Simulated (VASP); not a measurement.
## TaN: single-point calculation at one volume of an equation of state

- system: TaN (Fm-3m, 2 atoms in the cell)
- method: Kohn-Sham DFT of a periodic cell, PBE, VASP PAW PBE potentials, recommended, no spin polarisation (VASP 6.6.1)

The structure derives from an entry of the Crystallography Open Database. Its volume is 0.98 times that of the source entry. It belongs to a series of runs on one base structure; here: volume scaled by 0.98.

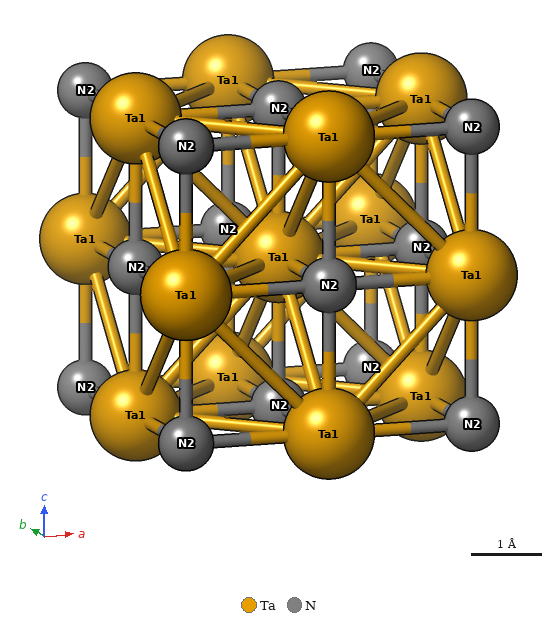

**Figure 1.** The structure (ball-and-stick view of the cell 4 times as large as that of the calculation, set on its symmetry axes, seen slightly off an axis; atoms are numbered from 1 in the order of the input). Near neighbours in the crystal (not all of them lie inside the picture): Ta has 6 N at 2.16 Å and 12 Ta at 3.06 Å; N has 6 Ta at 2.16 Å.

**INCAR**
```
SYSTEM = TaN
PREC     = Accurate       ! precision mode
ENCUT    = 520            ! plane-wave cutoff, eV
EDIFF    = 1E-7           ! SCF threshold, eV
ISMEAR   = -1             ! smearing method
SIGMA    = 0.05           ! smearing width, eV
LREAL    = .False.        ! projectors in reciprocal space
LASPH    = .True.         ! aspherical terms in the spheres
NELM     = 60             ! most SCF steps
ALGO     = Normal         ! electronic algorithm
ISIF     = 2              ! what is computed and relaxed
LWAVE    = .False.        ! write WAVECAR
LCHARG   = .False.        ! write CHGCAR
GGA      = PE             ! functional
NBANDS   = 15             ! bands
```

**KPOINTS**
```
Automatic mesh
0
Gamma
  10 10 10
  0 0 0
```

**POSCAR**
```
TaN
1.0
    0.0000000000      2.1643766995      2.1643766995
    2.1643766995      0.0000000000      2.1643766995
    2.1643766995      2.1643766995      0.0000000000
Ta N
1 1
Direct
    0.5000000000      0.5000000000      0.5000000000
    0.0000000000      0.0000000000      0.0000000000
```

Hardware: 1 thread of Intel Xeon (Sapphire Rapids), 256 GiB of memory available, shared host.

Run as:
```bash
cat potpaw_PBE.64/Ta_pv/POTCAR potpaw_PBE.64/N/POTCAR > POTCAR
mpirun -np 1 vasp_std > vasp.out
```

**OSZICAR**
```
N       E                     dE             d eps       ncg     rms          rms(c)
DAV:   1     0.884098019895E+02    0.88410E+02   -0.88606E+03  1410   0.114E+03
DAV:   2    -0.221808486945E+02   -0.11059E+03   -0.10512E+03  1739   0.307E+02
DAV:   3    -0.247689558217E+02   -0.25881E+01   -0.25711E+01  1585   0.435E+01
DAV:   4    -0.247785004311E+02   -0.95446E-02   -0.95415E-02  1816   0.283E+00
DAV:   5    -0.247785583698E+02   -0.57939E-04   -0.57939E-04  1599   0.197E-01    0.267E+01
DAV:   6    -0.218197478017E+02    0.29588E+01   -0.54522E+00  1643   0.266E+01    0.112E+01
DAV:   7    -0.217811454973E+02    0.38602E-01   -0.54729E-01  1704   0.587E+00    0.762E+00
DAV:   8    -0.217563092336E+02    0.24836E-01   -0.13151E-01  1536   0.303E+00    0.190E+00
DAV:   9    -0.217491771777E+02    0.71321E-02   -0.19409E-02  1585   0.114E+00    0.357E-01
DAV:  10    -0.217491178830E+02    0.59295E-04   -0.13205E-03  1620   0.390E-01    0.799E-02
DAV:  11    -0.217490704415E+02    0.47442E-04   -0.10605E-04  1578   0.112E-01    0.315E-02
DAV:  12    -0.217490692060E+02    0.12355E-05   -0.92352E-06  1613   0.288E-02    0.356E-03
DAV:  13    -0.217490687760E+02    0.42995E-06   -0.40090E-07  1592   0.513E-03    0.295E-03
DAV:  14    -0.217490688105E+02   -0.34464E-07   -0.29323E-08   831   0.159E-03
   1 F= -.21749069E+02 E0= -.21746345E+02  d E =-.544833E-02
```

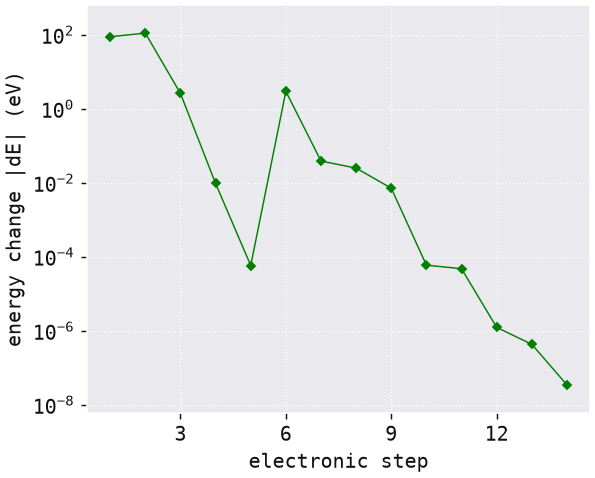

**Figure 2.** Convergence of the self-consistent field: energy change |dE| against the electronic step. It takes 14 electronic steps. The density is held fixed in the first few steps, and dE rises again when its update begins.

**Parts of OUTCAR**
```
SYSTEM = TaN
   PREC = Accurate
   ENCUT = 520
   EDIFF = 1E-7
   ISMEAR = -1
   LREAL = .False.
   LASPH = .True.
   NELM = 60
   ISIF = 2
   GGA = PE

 Found     47 irreducible k-points:

 Following reciprocal coordinates:
            Coordinates               Weight
  0.000000  0.000000  0.000000      1.000000
  0.100000  0.000000  0.000000      8.000000
  0.200000  0.000000  0.000000      8.000000
  0.300000  0.000000  0.000000      8.000000
  0.400000  0.000000  0.000000      8.000000
  0.500000  0.000000  0.000000      4.000000
   k-points           NKPTS =     47   k-points in BZ     NKDIM =     47   number of bands    NBANDS=     15
   number of dos      NEDOS =    301   number of ions     NIONS =      2
   total plane-waves  NPLWV =  13824
   dimension x,y,z NGX =    24 NGY =   24 NGZ =   24
   dimension x,y,z NGXF=    48 NGYF=   48 NGZF=   48
   ions per type =               1   1
   NGX,Y,Z   is equivalent  to a cutoff of  13.04, 13.04, 13.04 a.u.
   NGXF,Y,Z  is equivalent  to a cutoff of  26.07, 26.07, 26.07 a.u.
 SYSTEM =  TaN
   PREC   = accura    normal or accurate (medium, high low for compatibility)
   ISTART =      0    job   : 0-new  1-cont  2-samecut
   ICHARG =      2    charge: 1-file 2-atom 10-const
   ISPIN  =      1    spin polarized calculation?
   LNONCOLLINEAR =      F non collinear calculations
   LSORBIT =      F    spin-orbit coupling
   LASPH  =      T    aspherical Exc in radial PAW
   ENCUT  =  520.0 eV  38.22 Ry    6.18 a.u.   5.69  5.69  5.69*2*pi/ulx,y,z
   NELM   =     60;   NELMIN=  2; NELMDL= -5     # of ELM steps
   EDIFF  = 0.1E-06   stopping-criterion for ELM
   LREAL  =      F    real-space projection
   EDIFFG = 0.1E-05   stopping-criterion for IOM
   NSW    =      0    number of steps for IOM
   IBRION =     -1    ionic relax: 0-MD 1-quasi-New 2-CG
   NFREE  =      0    steps in history (QN), initial steepest desc. (CG)
   ISIF   =      2    stress and relaxation
   ISYM   =      2    0-nonsym 1-usesym 2-fastsym
   POTIM  = 0.5000    time-step for ionic-motion
   TEBEG  =    0.0;   TEEND  =   0.0 temperature during run
   PSTRESS=    0.0 pullay stress
   NELECT =      16.0000    total number of electrons
   NUPDOWN=      -1.0000    fix difference up-down
   EMIN   =  10.00;   EMAX   =-10.00  energy-range for DOS
   EFERMI =   0.00;   METHOD = LEGACY
   ISMEAR =    -1;   SIGMA  =   0.05  broadening in eV -4-tet -1-fermi 0-gaus
   EFERMI_NEDOS =   21; number of points for ismear=-14 and -15
   IALGO  =     38    algorithm
   IMIX   =      4    mixing-type and parameters
     AMIX     =   0.40;   BMIX     =  1.00
     AMIX_MAG =   1.60;   BMIX_MAG =  1.00
  volume/ion in A,a.u.               =      10.14        68.42
  Fermi-wavevector in a.u.,A,eV,Ry     =   1.512767  2.858715 31.136434  2.288463
  Thomas-Fermi vector in A             =   2.622647
   LORBIT       =      0    0 simple, 1 ext, 2 COOP (PROOUT), +10 PAW based schemes
   GGA     = PE    functional components
   LHFCALC =     F    Hartree Fock is set to
   AEXX    =    0.0000 exact exchange contribution
   IVDW    =     0    specifies the selected vdW correction
   LEPSILON=     F    determine dielectric tensor
   LRPA    =     F    only Hartree local field effects (RPA)
 non-spin polarized calculation
  energy-cutoff  :      520.00
  volume of cell :       20.28
 maximum number of plane-waves:       568
   NGX = 11   NGY = 11   NGZ = 11

 number of electron      15.9999998 magnetization

 Free energy of the ion-electron system (eV)
  ---------------------------------------------------
  ext. energy  EPLUGINS =         0.00000000
  ---------------------------------------------------
  free energy    TOTEN  =       -21.74906881 eV

  energy without entropy =      -21.74362049  energy(sigma->0) =      -21.74634465

 E-fermi :  10.1200     XC(G=0): -13.7035     alpha+bet :-16.0971

 val. band max:       10.0115403562   @ k =  -0.2000   0.2000   0.0000
 cond. band min:      10.1578739419   @ k =  -0.3000   0.3000   0.1000
 fundamental gap:      0.1463335857
 Fermi energy:        10.1199807919

 k-point     1 :       0.0000    0.0000    0.0000
  band No.  band energies     occupation
      1     -25.6038      2.00000
      2     -25.6038      2.00000
      3     -25.6038      2.00000
      4      -9.1575      2.00000
      5       6.1405      2.00000
      6       6.1405      2.00000
      7       6.1405      2.00000
      8       7.8471      2.00000
      9       7.8471      2.00000
     10       7.8471      2.00000
     11      10.1630      0.59437
     12      10.1630      0.59437
     13      12.0371      0.00000
     14      19.5157      0.00000
     15      22.5463      0.00000

 k-point     2 :       0.1000    0.0000    0.0000
  band No.  band energies     occupation
      1     -25.7097      2.00000
      2     -25.6131      2.00000
      3     -25.6131      2.00000
      4      -8.8935      2.00000
      5       4.9958      2.00000
      6       5.3422      2.00000
      7       5.3422      2.00000
      8       8.2294      2.00000
      9       8.2294      2.00000
     10       8.3187      2.00000
     11      11.1461      0.00000
     12      11.1461      0.00000
     13      12.7283      0.00000
     14      20.2977      0.00000
     15      22.5460      0.00000

 k-point     3 :       0.2000    0.0000    0.0000
  band No.  band energies     occupation
      1     -25.9770      2.00000
      2     -25.6372      2.00000
      3     -25.6372      2.00000
      4      -8.1769      2.00000
      5       3.1037      2.00000
      6       4.0804      2.00000
      7       4.0804      2.00000
      8       8.9110      2.00000
      9       9.0949      2.00000
     10       9.0949      2.00000
     11      13.1595      0.00000
     12      13.1595      0.00000
     13      14.1842      0.00000
     14      22.1377      0.00000
     15      22.5461      0.00000

 k-point     4 :       0.3000    0.0000    0.0000
  band No.  band energies     occupation
      1     -26.2899      2.00000
      2     -25.6668      2.00000
      3     -25.6668      2.00000
      4      -7.2039      2.00000
      5       1.2987      2.00000
      6       3.0435      2.00000
      7       3.0435      2.00000
      8       9.7799      1.99778
      9      10.3120      0.04208
     10      10.3120      0.04208
     11      15.3447      0.00000
     12      15.3547      0.00000
     13      15.3547      0.00000
     14      22.5179      0.00000
     15      22.9374      0.00000

 k-point     5 :       0.4000    0.0000    0.0000
  band No.  band energies     occupation
      1     -26.5306      2.00000
      2     -25.6906      2.00000
      3     -25.6906      2.00000
      4      -6.2686      2.00000
      5      -0.0997      2.00000
      6       2.3885      2.00000
      7       2.3885      2.00000
      8      11.1002      0.00000
      9      11.5574      0.00000
     10      11.5574      0.00000
     11      15.0852      0.00000
     12      17.2491      0.00000
     13      17.2491      0.00000
     14      22.3368      0.00000
     15      22.6643      0.00000

 k-point     6 :       0.5000    0.0000    0.0000
  band No.  band energies     occupation
      1     -26.6199      2.00000
      2     -25.6996      2.00000
      3     -25.6996      2.00000
      4      -5.8381      2.00000
      5      -0.6768      2.00000
      6       2.1658      2.00000
      7       2.1658      2.00000
      8      12.1416      0.00000
      9      12.1416      0.00000
     10      12.2419      0.00000
     11      14.0769      0.00000
     12      18.1411      0.00000
     13      18.1411      0.00000
     14      22.3525      0.00000
     15      22.6833      0.00000

 [... further k-points ...]

------------------------ aborting loop because EDIFF is reached ----------------------------------------

  FORCE on cell =-STRESS in cart. coord.  units (eV):
  Direction    XX          YY          ZZ          XY          YZ          ZX
  --------------------------------------------------------------------------------------
  -------------------------------------------------------------------------------------
  Total        3.0139417      3.0139417      3.0139417     -0.0000000     -0.0000000      0.0000000
  in kB      238.1315239    238.1315239    238.1315239     -0.0000000     -0.0000000      0.0000000
  external PRESSURE =     238.1315239 kB  Pullay stress =       0.0000000 kB

 VOLUME and BASIS-vectors are now :
 -----------------------------------------------------------------------------
  energy-cutoff  :      520.00
  volume of cell :       20.28
      direct lattice vectors                 reciprocal lattice vectors
     0.000000000  2.164376700  2.164376700    -0.231013391  0.231013391  0.231013391
     2.164376700  0.000000000  2.164376700     0.231013391 -0.231013391  0.231013391
     2.164376700  2.164376700  0.000000000     0.231013391  0.231013391 -0.231013391

 POSITION                                       TOTAL-FORCE (eV/Angst)
 -----------------------------------------------------------------------------------
      2.16438      2.16438      2.16438         0.000000      0.000000      0.000000
      0.00000      0.00000      0.00000        -0.000000     -0.000000     -0.000000
 -----------------------------------------------------------------------------------
    total drift:                                0.000000     -0.000000     -0.000000

  FREE ENERGIE OF THE ION-ELECTRON SYSTEM (eV)
  ---------------------------------------------------
  free  energy   TOTEN  =       -21.7490688105 eV

  energy  without entropy=      -21.7436204851  energy(sigma->0) =      -21.74634465
```

**CONTCAR**
```
TaN
   1.00000000000000
     0.0000000000000000    2.1643766995000000    2.1643766995000000
     2.1643766995000000    0.0000000000000000    2.1643766995000000
     2.1643766995000000    2.1643766995000000    0.0000000000000000
  Ta              N
     1     1
Direct
     0.5000000000000000    0.5000000000000000    0.5000000000000000
     0.0000000000000000    0.0000000000000000    0.0000000000000000

  0.00000000E+00  0.00000000E+00  0.00000000E+00
  0.00000000E+00  0.00000000E+00  0.00000000E+00
```

**Summary**

```tsv
quantity	value
outcome	converged
space group (tolerance 0.01 Å)	Fm-3m (225)
electrons treated	16
free energy	−21.7491 eV
Fermi energy	10.120 eV
gap on the k-point mesh	none (metallic)
pressure	23.81 GPa
largest force (length of the vector)	under 0.001 eV/Å
wall time	8.9 s
peak memory	0.14 GiB
```

**Remarks**

Spin–orbit coupling is left out, which matters for Ta. The cell is under a pressure of 24 GPa at this level, so it is not at its volume of zero pressure.
